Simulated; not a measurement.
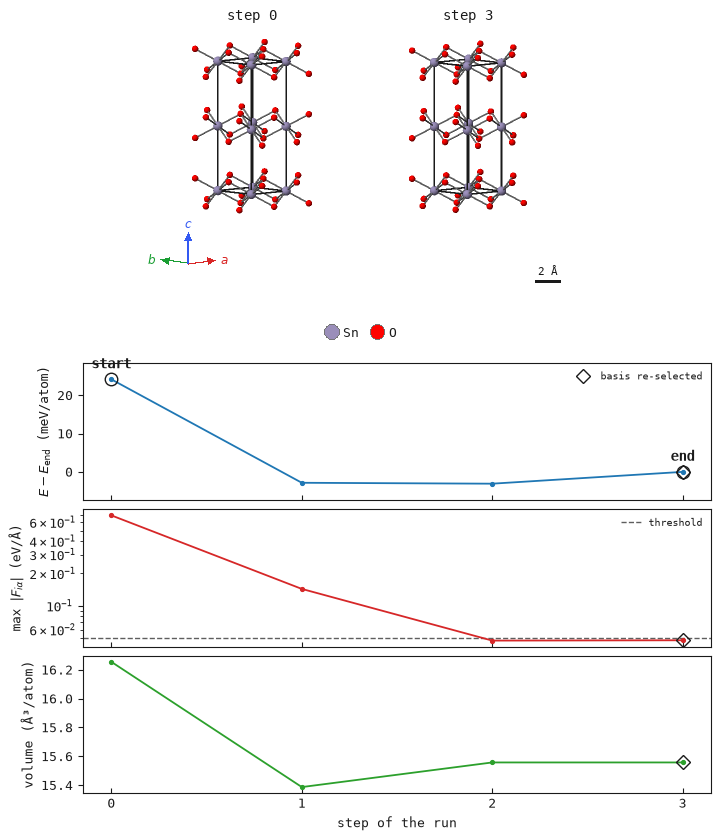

First and last geometry of a relaxation of crystalline SnO2 (set up in P6_3/mmc) (coarse preliminary run), with the history of the run. Style: ball-and-stick. Shown: the cell of the calculation, from a free direction.

Level of theory: DFT LDA, scalar-relativistic, plane waves, PAW.

The input:
```yaml
crystal:
  lattice:
    - [3.2305756168, 0.0, 0.0]
    - [-1.6152878084, 2.797760553, 0.0]
    - [0.0, 0.0, 10.790562]
  atoms:
    - { symbol: Sn, position: [0.0, 0.0, 0.5] }
    - { symbol: Sn, position: [0.0, 0.0, 0.0] }
    - { symbol: O, position: [0.66666667, 0.33333333, 0.405862] }
    - { symbol: O, position: [0.66666667, 0.33333333, 0.094138] }
    - { symbol: O, position: [0.33333333, 0.66666667, 0.594138] }
    - { symbol: O, position: [0.33333333, 0.66666667, 0.905862] }
basis:
  ecutwfc: 420
kpoints:
  mp_grid: { grid: [6, 6, 2] }
hamiltonian:
  xc: lda
scf:
  occupations: { method: gaussian, width: 0.1 }
output:
  forces: true
  stress: true
  eigenvalues: true
relax:
  adjacent_minimum: "off"
  f_tol: 0.05
  max_steps: 80
  cell: { stress_tol: 0.5 }
```

Command:
```bash
dft run input.yaml --threads 2 --pin off --max-ram 5120MiB --backend cpu --events-out ev --progress --plain --runs-dir out
```

Question: Read the history and describe the run.

Answer: It converged. Over 2 accepted moves (3 points after the start) the energy falls by 24.2 meV per atom. Largest force component: 0.69 eV/Å at the start, 0.048 eV/Å at the end. Pressure: −7.77 GPa at the start and −0.23 GPa at the end. At 1 point the geometry stayed and the basis and grid were re-selected for the new cell (energy shift of 3.1 meV per atom at most each time). The largest moves relative to the cell, 0.020 Å, are those of O3, O4, O5 and O6. O3 goes along +c. Sn stays in place. The drawn cell changes as follows: a = b 3.231 → 3.176 Å (−1.7 %), c 10.791 → 10.687 Å (−1.0 %); the volume changes by −4.3 %. Among the contacts that change: Sn1–O3 2.124 → 2.082 Å. The space group stays P6_3/mmc (No. 194).

Limits of the set-up: without a dispersion correction the spacing of layers or molecules that only dispersion holds together is unreliable.
